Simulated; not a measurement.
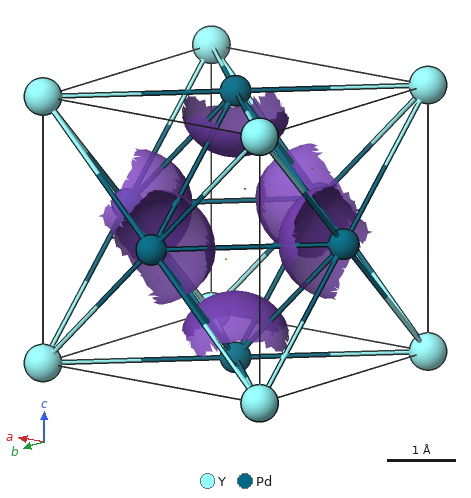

Figure 1: YPd3. Deformation density (self-consistent density less superposed neutral spherical atoms): orange surfaces at +0.05 and purple ones at −0.05 e/Å³, in the conventional cell seen at an oblique angle (the regions close to the nuclei are left out). Cores are masked to 1.0 Å (Y) and 0.9 Å (Pd).

Space group Pm-3m; the calculation finds a residual pressure of about 3 GPa at this fixed cell.

Level of theory: DFT r2SCAN, scalar-relativistic, plane waves, PAW.

Core electrons are frozen (PAW), so the fields are smoothed inside the atomic spheres.

Q: Read the map: where is density gained and where lost?

A: Pd–Pd (2.88 Å): Δρ is +0.05 e/Å³ at the midpoint.
- Pd–Y (2.88 Å): Δρ is +0.02 e/Å³ at the midpoint.
- Over the whole cell, outside the masked cores, the largest gain, 0.05 e/Å³, lies 1.6 Å from a palladium nucleus and 2.0 Å from an yttrium one, and the largest loss lies at the edge of the masked core of Pd.
- In all about 0.30 e an atom is rearranged against the free atoms.

Q: Metal or insulator at this level?

A: It is metallic at this level of theory.

Run time: the run behind this (4 atoms in its input) took 40 s of wall time on one thread of Arm Neoverse N1, with a peak memory of 0.48 GiB. Launch command: `dft run input.yaml --threads 1 --pin off --max-ram 2560MiB --backend cpu --events-out ev --progress --plain --runs-dir out`. The host was shared with other jobs. The program was a development build.
